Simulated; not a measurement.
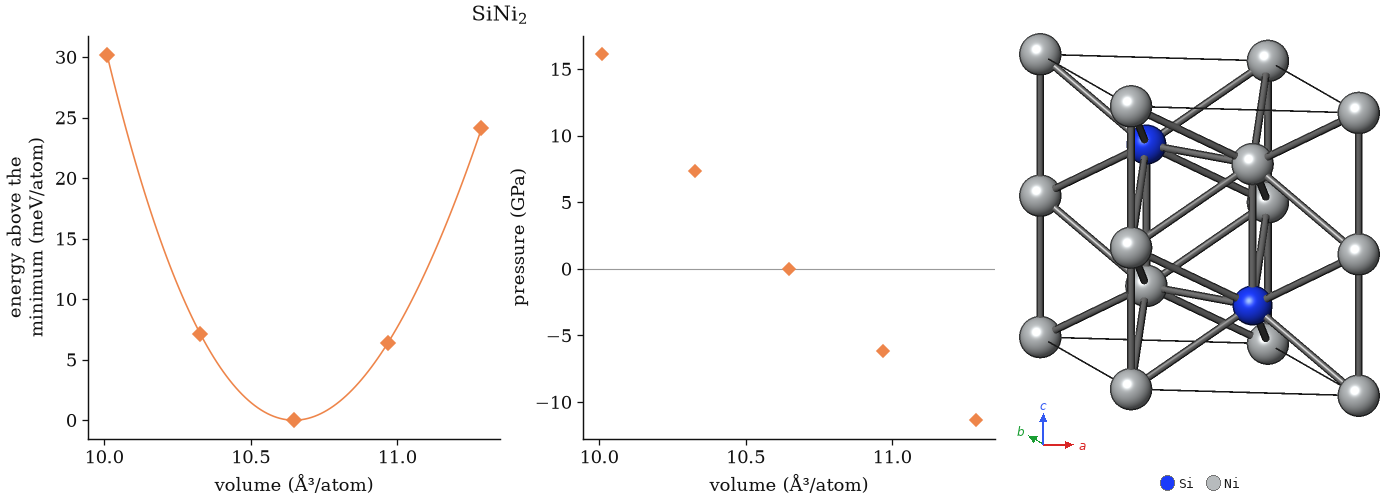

Calculation: third-order Birch-Murnaghan fit to density functional energies at scaled volumes of the given relaxed cell, shape and atoms relaxed at each volume (as far as symmetry leaves them free); energies count from the fitted minimum; plane waves with PAW datasets, Γ-centred k mesh. Level: r2SCAN, no spin polarisation.

- wave cutoff: 500 eV
- k mesh: 12×12×8
- occupations: Gaussian
- smearing width: 0.1 eV

Cell as given: a = 3.870 Å, b = 3.870 Å, c = 4.927 Å, α = 90.00°, β = 90.00°, γ = 120.00°; 6 atoms.

Caption: Energy above the minimum and pressure against volume for SiNi₂, space group P6_3/mmc (No. 194). The conventional cell is drawn beside the plot.

A third-order Birch–Murnaghan fit gives V0 = 10.65 Å³/atom, B0 = 225 GPa and B′ = 4.8. The energy above the minimum is 30.2 meV/atom at volume 10.009 Å³/atom and 24.1 meV/atom at 11.287 Å³/atom; the lowest computed point is at volume 10.648 Å³/atom (0.0 meV/atom). The pressure falls from 16.13 GPa at volume 10.009 Å³/atom to −11.36 GPa at 11.287 Å³/atom, and changes sign near 10.65 Å³/atom. The solid is metallic at every point.

Caveats: no spin polarisation, a magnetic state may lie lower.

Wall times with 6 atoms in the input, where recorded: r2SCAN fixed-volume relaxation (4 runs), 58 to 73 s each; r2SCAN cell relaxation, 96 s. They ran on 2 threads of Arm Neoverse V2. The times give a sense of scale, and aren't a controlled comparison. The hosts were shared, and the program was a development build.
